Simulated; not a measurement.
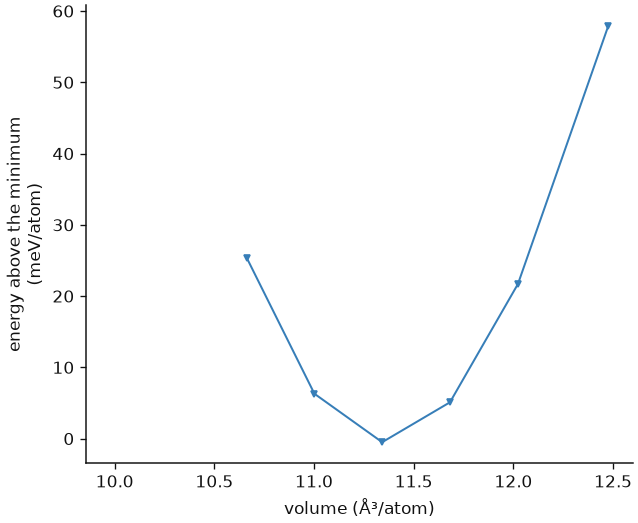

The figure shows the energy above the minimum against volume for AlFe₃, space group Fm-3m (No. 225).

Starting cell:
```cif
data_structure
_symmetry_space_group_name_H-M 'P 1'
_symmetry_Int_Tables_number 1
_cell_length_a 4.0034
_cell_length_b 4.0034
_cell_length_c 4.0034
_cell_angle_alpha 60.000
_cell_angle_beta 60.000
_cell_angle_gamma 60.000
_cell_volume 45.37
loop_
_atom_site_label
_atom_site_type_symbol
_atom_site_fract_x
_atom_site_fract_y
_atom_site_fract_z
_atom_site_occupancy
Al1 Al 0.00000 0.00000 0.00000 1
Fe1 Fe 0.50000 0.50000 0.50000 1
Fe2 Fe 0.25000 0.25000 0.25000 1
Fe3 Fe 0.75000 0.75000 0.75000 1
```

Method: third-order Birch-Murnaghan fit to density functional energies at scaled volumes of the given relaxed cell, shape and atoms relaxed at each volume (as far as symmetry leaves them free); energies count from the fitted minimum; plane waves with PAW datasets, Γ-centred k mesh. Level: PBEsol, collinear spin. The state reached is ferromagnetic.

- wave cutoff: 420 eV
- k mesh: 12×12×12
- occupations: Gaussian
- smearing width: 0.1 eV

The points at volume 9.981 Å³/atom and 10.321 Å³/atom are left out of the plot. What values does the calculation give there?

| volume (Å³/atom) | energy above the minimum (meV/atom) |
| --- | --- |
| 9.981 | 100.6 |
| 10.321 | 58.4 |

Caveats: poor fit; pressure derivative unusual.

Wall times with 4 atoms in the input, where recorded: PBEsol single point (7 runs), 49 s to 2.5 min each; PBEsol cell relaxation, 2.2 min. They ran on one thread of AMD EPYC (Zen 3). Launch command: `dft run input.yaml --threads 1 --pin off --max-ram 2560MiB --backend cpu --events-out ev --progress --plain --runs-dir out`. The times give a sense of scale, and aren't a controlled comparison. The hosts were shared, so the times are rough. The program was a development build.
